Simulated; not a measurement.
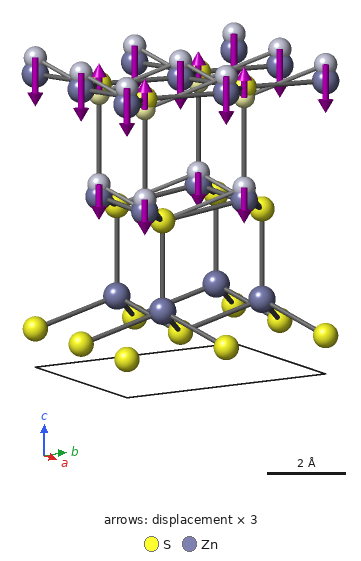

A constrained relaxation of a slab of composition ZnS (cut from the F-43m phase). The starting structure is drawn faded, the final one solid; purple arrows show the displacements, 3 times their true length.

A ball-and-stick model of the cell of the calculation, outlined in the plane, without the vacuum (origin shifted), seen slightly off an axis.

Case: clean slab, lower planes held. The slab is the (1 1 1) face of ZnS. 12 atoms are held fixed.

Computed with DFT PBE, scalar-relativistic, plane waves, PAW.

Input
```yaml
crystal:
  lattice:
    - [7.6977453978, 0.0, 0.0]
    - [-3.8488726989, 6.6664430664, 0.0]
    - [0.0, 0.0, 23.070830648]
  atoms:
    - { symbol: S, position: [0.5, 0.0, 0.3467582127] }
    - { symbol: S, position: [0.5, 0.5, 0.3467582127] }
    - { symbol: S, position: [0.0, 0.0, 0.3467582127] }
    - { symbol: S, position: [0.0, 0.5, 0.3467582127] }
    - { symbol: Zn, position: [0.1666666667, 0.8333333333, 0.3808119432] }
    - { symbol: Zn, position: [0.1666666667, 0.3333333333, 0.3808119432] }
    - { symbol: Zn, position: [0.6666666667, 0.8333333333, 0.3808119432] }
    - { symbol: Zn, position: [0.6666666667, 0.3333333333, 0.3808119432] }
    - { symbol: S, position: [0.6666666667, 0.8333333333, 0.4829731347] }
    - { symbol: S, position: [0.6666666667, 0.3333333333, 0.4829731347] }
    - { symbol: S, position: [0.1666666667, 0.8333333333, 0.4829731347] }
    - { symbol: S, position: [0.1666666667, 0.3333333333, 0.4829731347] }
    - { symbol: Zn, position: [0.3333333333, 0.6666666667, 0.5170268653] }
    - { symbol: Zn, position: [0.3333333333, 0.1666666667, 0.5170268653] }
    - { symbol: Zn, position: [0.8333333333, 0.6666666667, 0.5170268653] }
    - { symbol: Zn, position: [0.8333333333, 0.1666666667, 0.5170268653] }
    - { symbol: S, position: [0.8333333333, 0.6666666667, 0.6191880568] }
    - { symbol: S, position: [0.8333333333, 0.1666666667, 0.6191880568] }
    - { symbol: S, position: [0.3333333333, 0.6666666667, 0.6191880568] }
    - { symbol: S, position: [0.3333333333, 0.1666666667, 0.6191880568] }
    - { symbol: Zn, position: [0.5, 0.5, 0.6532417873] }
    - { symbol: Zn, position: [0.5, 0.0, 0.6532417873] }
    - { symbol: Zn, position: [0.0, 0.5, 0.6532417873] }
    - { symbol: Zn, position: [0.0, 0.0, 0.6532417873] }
basis:
  ecutwfc: 420
kpoints:
  mp_grid: { grid: [3, 3, 1] }
hamiltonian:
  xc: pbe
scf:
  occupations: { method: gaussian, width: 0.05 }
output:
  forces: true
  eigenvalues: true
  write_density: true
  write_potential: true
  elf: true
  volumetric_format: npy
relax:
  adjacent_minimum: "off"
  f_tol: 0.03
  max_steps: 70
  constraints: [{ sites: [0, 1, 2, 3, 4, 5, 6, 7, 8, 9, 10, 11] }]
efield:
  axis: 3
  dipole_correction: true
  ramp_width: 0.04
```

Command:
```bash
dft run input.yaml --threads 4 --pin off --max-ram 12288MiB --backend cpu --events-out ev --progress --plain --runs-dir out
```

> What did the optimiser do to the structure, and how much energy did it gain?

The largest moves, 0.42 Å, are those of Zn21, Zn22, Zn23 and Zn24. Zn21 goes along the normal (−c). Largest moves by element: Zn 0.42 Å, S 0.27 Å. The lattice vectors keep their values. Among the contacts that change: Zn13–S19 2.357 → 2.937 Å, S17–Zn21 2.357 → 2.224 Å, S10–Zn14 2.357 → 2.273 Å. Bond angles that change, for instance: Zn22–S18–Zn23 109.5° → 119.8°, S17–Zn23–S18 109.5° → 119.8°, Zn8–S10–Zn14 109.5° → 102.1°. The energy falls by 1.139 eV per cell of the calculation in 6 geometry steps. The largest force component left free by the constraints goes from 1.2 to 0.0057 eV/Å. Cost: 2.2 min on 4 threads of Intel(R) Xeon(R) Platinum 8259CL CPU @ 2.50GHz (Skylake/Cascade Lake), on a shared host, peak memory 2.3 GiB.
